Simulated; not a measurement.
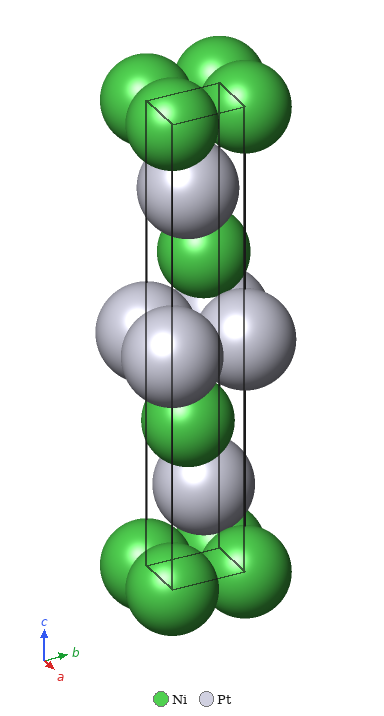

Shown here is a space-filling view of the crystal, taken slightly off an axis. The conventional unit cell is outlined; an atom on or near a face, edge or corner is repeated at each equivalent position. Cell: a = 2.701 Å, b = 2.701 Å, c = 12.707 Å, α = 90.00°, β = 90.00°, γ = 120.00°.

Notes on the structure:

The stoichiometry is NiPt. It is rhombohedral (trigonal R), space group R-3m (No. 166). The cell comprises 3 formula units: 3 Ni, 3 Pt. The neighbours of Ni are six Ni and six Pt in a cuboctahedral arrangement (about 2.7 Å to Ni, 2.6 Å to Pt). The Pt atoms are each bonded to six Ni and six Pt in a cuboctahedral arrangement (about 2.6 Å to Ni, 2.7 Å to Pt).

It goes back to a structure listed in the Materials Project. The structure drawn was relaxed with DFT r2SCAN, scalar-relativistic, plane waves, PAW.

Run time: the r2SCAN cell relaxation behind this (2 atoms in its input) needed 7.3 min of wall time on 4 threads of Arm Neoverse V1, with a peak memory of 1.8 GiB. The host was shared, so the time is rough. The program was a development build.
